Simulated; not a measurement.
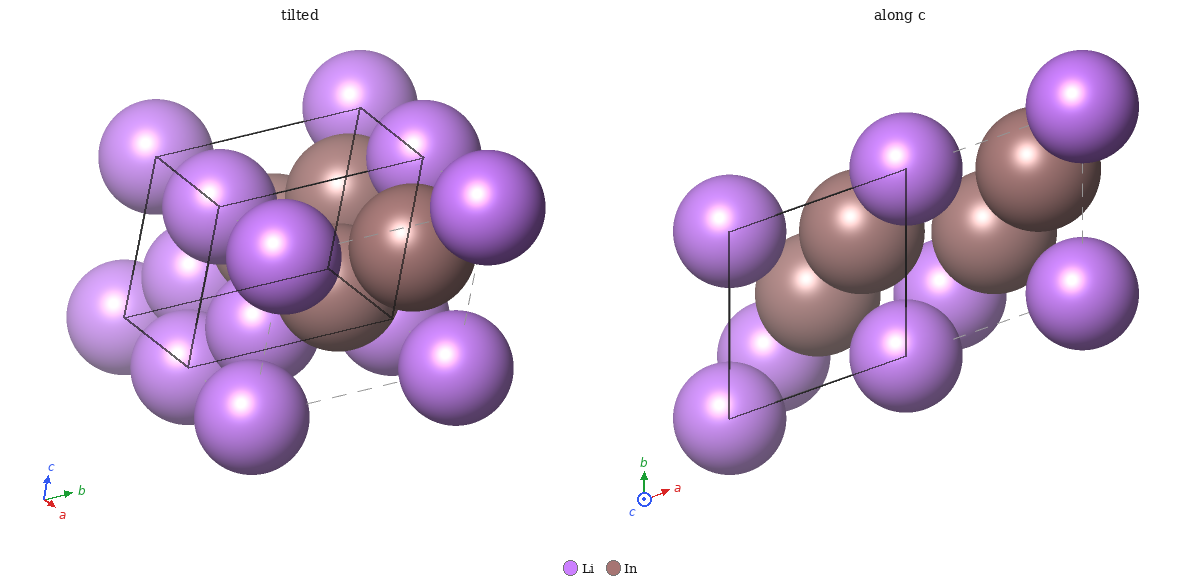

This space-filling model is shown slightly off an axis and along the c axis. Shown are 2×1×1 repeats of the simulation cell, one of them outlined in solid lines.

Input
```yaml
crystal:
  lattice:
    - [0.0, 3.4495032204, 3.4495032204]
    - [3.4495032204, 0.0, 3.4495032204]
    - [3.4495032204, 3.4495032204, 0.0]
  atoms:
    - { symbol: Li, position: [0.0, 0.0, 0.0] }
    - { symbol: Li, position: [0.25, 0.25, 0.25] }
    - { symbol: In, position: [0.5, 0.5, 0.5] }
    - { symbol: In, position: [0.75, 0.75, 0.75] }
basis:
  ecutwfc: 420
kpoints:
  mp_grid: { grid: [12, 12, 12] }
  band_path:
    path:
      - [[0.0, 0.0, 0.0], [0.5, 0.0, 0.5], [0.625, 0.25, 0.625]]
      - [[0.375, 0.375, 0.75], [0.0, 0.0, 0.0], [0.5, 0.5, 0.5], [0.5, 0.25, 0.75], [0.5, 0.0, 0.5]]
    npoints: 14
hamiltonian:
  xc: lda
scf:
  occupations: { method: gaussian, width: 0.1 }
  n_extra_bands: 10
output:
  forces: true
  stress: true
  eigenvalues: true
  populations: true
  dos: { projected: true, de: 0.02, nscf_kmesh: { grid: [18, 18, 18] } }
  bader: true
  write_density: true
  write_potential: true
  elf: true
  volumetric_format: npy
```
Run as:
```sh
dft run input.yaml --threads 1 --pin off --max-ram 2560MiB --backend cpu --events-out ev --progress --plain --runs-dir out
```

Level of theory and settings: unnamed code, DFT LDA, scalar-relativistic, plane waves, PAW, plane-wave cutoff 420 eV, Brillouin-zone sampling on a 12×12×12 mesh, Gaussian smearing of 0.1 eV, no spin polarisation.

### How large a gap does the method give, if there is one?

No gap: in this calculation bands cross the Fermi level.

### Which way would the volume go on relaxing?

The computed pressure is -3.5 GPa (stretched: it would shrink).

The structure comes from a structure as deposited in the Crystallography Open Database. Earlier steps of the study may have refined or changed the cell and positions. An electronic-structure calculation with the program was run on it.

Time and hardware: the LDA single point behind this (4 atoms in its input) took 59 s of wall time on one thread (processor not recorded). The program was a development build.
